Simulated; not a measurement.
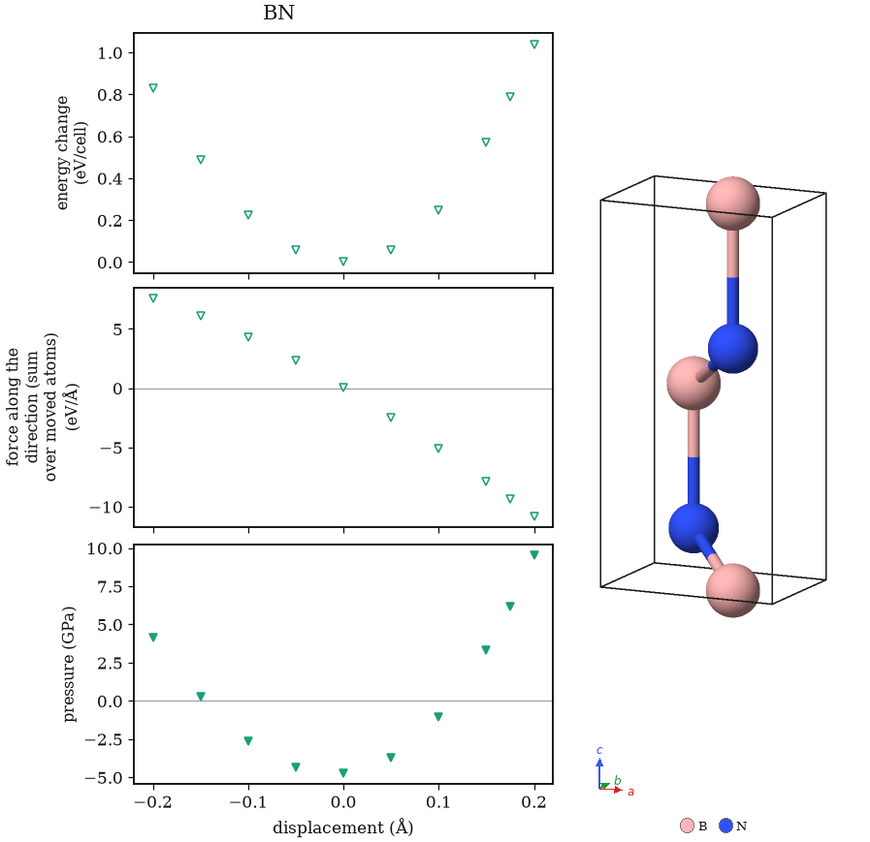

The figure shows the energy change, force along the direction (sum over moved atoms) and pressure against displacement for BN, space group P6_3mc (No. 186). The cell is drawn beside the plot.

The given structure:
```xyz
4
Lattice="2.5539 0.0000 0.0000 -1.2770 2.2118 0.0000 0.0000 0.0000 4.2269" Properties=species:S:1:pos:R:3 pbc="T T T"
B     1.2770    0.7373    4.2257
B     0.0000    1.4745    2.1123
N     1.2770    0.7373    2.6430
N     0.0000    1.4745    0.5295
```

Method: all atoms of one element of a crystal moved along a line, all else fixed, by plane-wave density functional theory with PAW datasets, free energies less that of the undisturbed cell, pressure positive in compression; scalar-relativistic. Level: r2SCAN, no spin polarisation.

| setting | value |
| --- | --- |
| wave cutoff | 500 eV |
| k mesh | 12×12×6 |
| occupations | Gaussian |
| smearing width | 0.05 eV |
| k shift | (0, 0, 0) (mesh steps) |
| start | as given |
| moved element | B |
| direction | (0.5774, 0.5774, 0.5774) (Cartesian unit vector) |

Q: Is the given structure stable along this path?

A: Yes: the energy rises on both sides of the starting structure, which is therefore a minimum along this path.

Q: What does the force along the direction (sum over moved atoms) do across the range?

A: It falls from 7.6 eV/Å at displacement −0.200 Å to −10.8 eV/Å at 0.200 Å, and changes sign near 0.001 Å.

Caveats: reference crystal is not relaxed.

Run times: 10 of the runs behind this (r2SCAN single point; inputs of 4 atoms) needed 9 to 13 s of wall time each (median 9.6 s), on 1 to 2 threads of AMD EPYC 9R45 (Zen 5) or Intel Xeon at 2.5 GHz (Skylake/Cascade Lake). Launch command of the longest: `dft run input.yaml --threads 1 --pin off --max-ram 2560MiB --backend cpu --events-out ev --progress --plain --runs-dir out`. The hosts were shared with other jobs. The program was a development build.
